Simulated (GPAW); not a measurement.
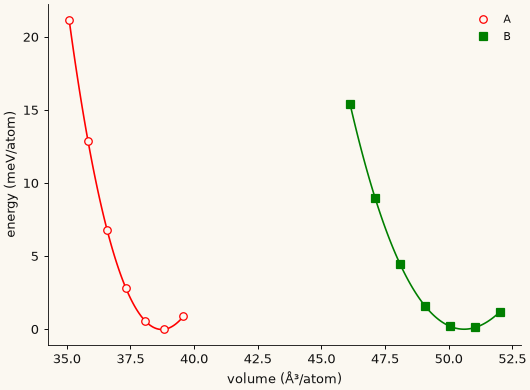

The figure compares two calculations of the energy against volume, each curve from its own zero. The first is for CsBr, space group Fm-3m (No. 225).

The cell holds 2 atoms.

How it was computed, with GPAW 26.7.0: PAW DFT in plane waves, on a grid or in atomic orbitals, no spin polarisation; energies at scaled volumes of the given cell, shape and fractions fixed, counted from the fit's minimum, third-order Birch-Murnaghan fit. Level: PBE.

| setting | value |
| --- | --- |
| k mesh | 6×6×6 |
| occupations | Fermi–Dirac |
| smearing width | 0.05 eV |
| potentials | GPAW PAW data sets (gpaw data 1.2.1) |
| wave cutoff | 600 eV |
| program settings | basis pw |

In the second, Cs is replaced by Tl on all its sites, which gives TlBr in the same structure. The second calculation uses k mesh 7×7×7.

Which of A and B is the second calculation, and what did the change do?

Answer. A. The equilibrium volume falls from 50.60 to 38.74 Å³/atom (−23 %) and the bulk modulus rises from 10.3 to 16.3 GPa (+58 %).

For TlBr, limits of the calculation: spin-orbit coupling left out, heavy elements.

V0 and the bulk modulus come from third-order Birch–Murnaghan fits.

Time and hardware: of two timed runs behind this (PBE equation of state; inputs of 2 atoms), the shorter took 2 min of wall time and the longer 2.2 min, on one thread of Arm Neoverse V1. The hosts were shared with other jobs, which can slow a run.
